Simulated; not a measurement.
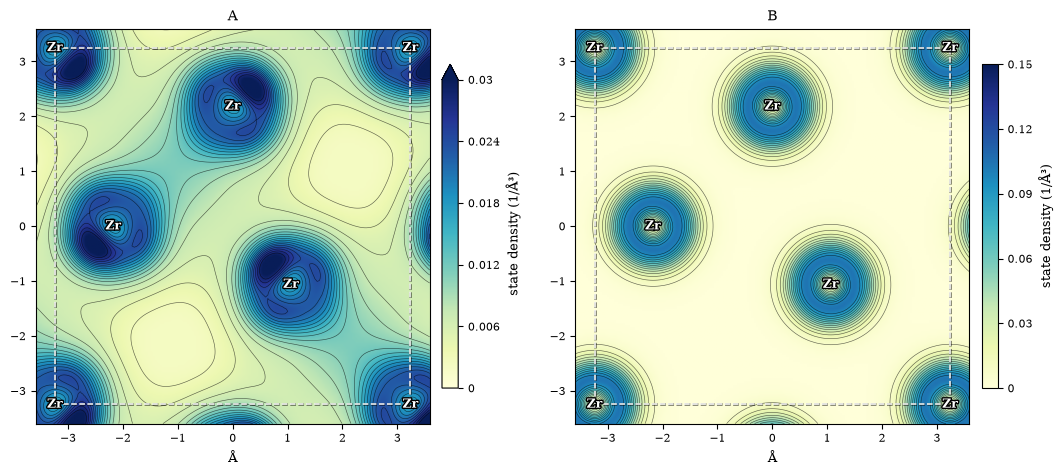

Zr$_{2}$Rh: densities of the states in two energy windows, on the (001) plane of the conventional cell.

Space group Ibam. The cell comes from a database of computed structures, not from a measurement.

Computed with an electronic-structure code, DFT PBE, scalar-relativistic, plane waves, PAW.

In a PAW calculation such maps are meaningful between the atoms, not at the nuclei.

```xyz
12
Lattice="6.4775 0.0000 0.0000 0.0000 6.4960 0.0000 0.0000 0.0000 5.6797" Properties=species:S:1:pos:R:3 pbc="T T T"
Zr    1.0879    5.4043    0.0000
Zr    4.3267    2.1563    2.8398
Zr    5.3896    1.0917    0.0000
Zr    2.1509    4.3397    2.8398
Zr    2.1509    2.1563    0.0000
Zr    5.3896    5.4043    2.8398
Zr    1.0879    1.0917    2.8398
Zr    4.3267    4.3397    0.0000
Rh    3.2388    0.0000    1.4199
Rh    0.0000    3.2480    4.2598
Rh    0.0000    3.2480    1.4199
Rh    3.2388    0.0000    4.2598
```

### Match the panels to the energy ranges (zero at the Fermi level): −27.1 to −26.4 eV and 0.0 to +1.2 eV.

Panel A: 0.0 to +1.2 eV, the empty states just over the Fermi level, mainly Zr 4d (80 %) and Rh 4d (10 %).
Panel B: −27.1 to −26.4 eV, a separate group of bands (semicore or deep states), mainly Zr 4p (over 95 %).
The characters are Löwdin shares on a minimal set of atomic orbitals.

Run time: 20 s on 2 threads of Arm Neoverse V2, on a shared host, peak memory 0.72 GiB.
